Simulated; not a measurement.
System: MnCuPt6.

Space group Fm-3m; spin-polarised. Net moment 4.0 μB in the 8-atom cell of the calculation; other magnetic orders weren't tried. Spin-orbit coupling, left out here, splits and shifts the levels of such heavy elements, by tenths of an eV up to several eV. The cell comes from a database of computed structures, not from a measurement.

```cif
data_structure
_symmetry_space_group_name_H-M 'P 1'
_symmetry_Int_Tables_number 1
_cell_length_a 7.8376
_cell_length_b 7.8376
_cell_length_c 7.8376
_cell_angle_alpha 90.000
_cell_angle_beta 90.000
_cell_angle_gamma 90.000
_cell_volume 481.44
loop_
_atom_site_label
_atom_site_type_symbol
_atom_site_fract_x
_atom_site_fract_y
_atom_site_fract_z
_atom_site_occupancy
Mn1 Mn 0.50000 0.00000 0.00000 1
Mn2 Mn 0.00000 0.50000 0.00000 1
Mn3 Mn 0.00000 0.00000 0.50000 1
Mn4 Mn 0.50000 0.50000 0.50000 1
Cu1 Cu 0.00000 0.00000 0.00000 1
Cu2 Cu 0.50000 0.50000 0.00000 1
Cu3 Cu 0.50000 0.00000 0.50000 1
Cu4 Cu 0.00000 0.50000 0.50000 1
Pt1 Pt 0.00000 0.25000 0.25000 1
Pt2 Pt 0.50000 0.75000 0.25000 1
Pt3 Pt 0.50000 0.25000 0.75000 1
Pt4 Pt 0.00000 0.75000 0.75000 1
Pt5 Pt 0.50000 0.25000 0.25000 1
Pt6 Pt 0.00000 0.75000 0.25000 1
Pt7 Pt 0.00000 0.25000 0.75000 1
Pt8 Pt 0.50000 0.75000 0.75000 1
Pt9 Pt 0.25000 0.00000 0.25000 1
Pt10 Pt 0.75000 0.50000 0.25000 1
Pt11 Pt 0.75000 0.00000 0.75000 1
Pt12 Pt 0.25000 0.50000 0.75000 1
Pt13 Pt 0.75000 0.00000 0.25000 1
Pt14 Pt 0.25000 0.50000 0.25000 1
Pt15 Pt 0.25000 0.00000 0.75000 1
Pt16 Pt 0.75000 0.50000 0.75000 1
Pt17 Pt 0.25000 0.25000 0.00000 1
Pt18 Pt 0.75000 0.75000 0.00000 1
Pt19 Pt 0.75000 0.25000 0.50000 1
Pt20 Pt 0.25000 0.75000 0.50000 1
Pt21 Pt 0.75000 0.25000 0.00000 1
Pt22 Pt 0.25000 0.75000 0.00000 1
Pt23 Pt 0.25000 0.25000 0.50000 1
Pt24 Pt 0.75000 0.75000 0.50000 1
```

These are results of an electronic-structure code, DFT PBE, scalar-relativistic, plane waves, PAW, not measurements.

### What makes up the frontier states of this crystal?

The calculation finds no gap at the Fermi level. The states at the Fermi level: Pt 5d (75 %) and Mn 3d (10 %) by Löwdin projection on a minimal orbital set; in space Pt about 85 %, Mn about 10 % and Cu about 10 %.

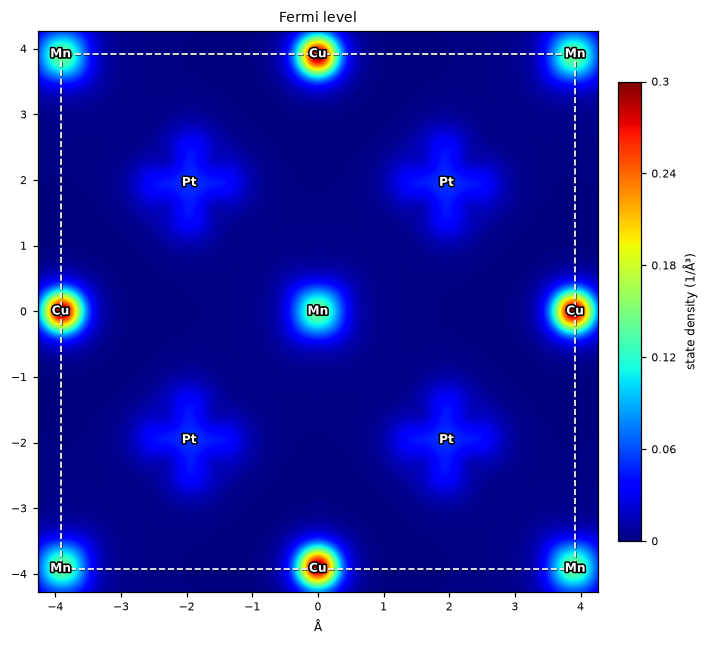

Computed densities of these states (window −0.25 to +0.25 eV about the Fermi level) on the (001) plane of the conventional cell.

In a PAW calculation such maps are meaningful between the atoms, not at the nuclei.

Timing: of two timed runs behind this (inputs of 8 atoms), the shorter needed 54 s of wall time and the longer 1.8 min, on 2 threads of Arm Neoverse N1. Launch command: `dft run input.yaml --threads 2 --pin off --max-ram 4096MiB --backend cpu --events-out ev --progress --plain --runs-dir out`. The hosts were shared with other jobs. The program was a development build.
